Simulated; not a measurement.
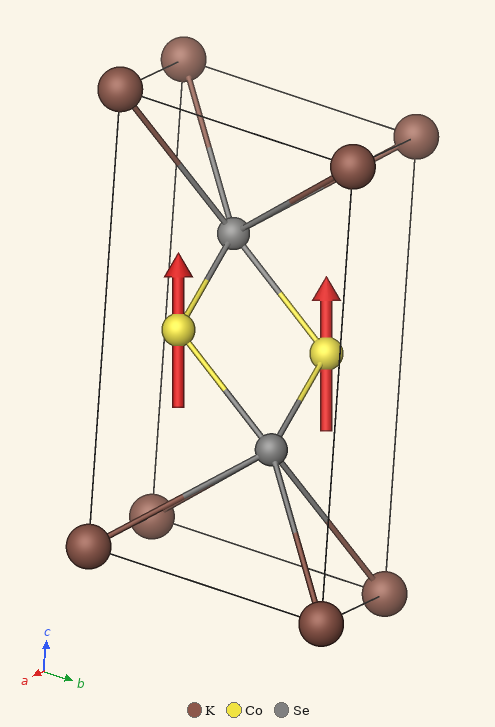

The image is a ball-and-stick drawing of a crystal, viewed slightly off an axis. The cell (the run's own, in a reduced setting) is drawn as a box. Arrows are the site magnetic moments above 0.25 μB (those induced on non-metal atoms are left out); longer means larger, and red and blue are up and down (without spin-orbit coupling the axis itself is arbitrary).

This is the state reached for KCo2Se2. The numbers come from DFT PBEsol, scalar-relativistic, plane waves, PAW, using E_cut = 420 eV, k-points about 0.17 Å⁻¹ apart, Gaussian smearing of 0.1 eV, collinear spins.

Q: Classify the order and state the moments.

A: Ferromagnetic (within this cell). Site moments: 2 Co +0.8 μB. The net spin moment of the whole cell is 1.8 μB.

Source of the structure: a structure listed in the Materials Project. What is shown is the relaxed result from DFT PBEsol, scalar-relativistic, plane waves, PAW.

The PBEsol cell relaxation behind this (5 atoms in its input) needed 6.3 min (wall time) on one thread of Arm Neoverse V1, with a peak memory of 1.5 GiB. The host was shared with other jobs. The program was a development build.
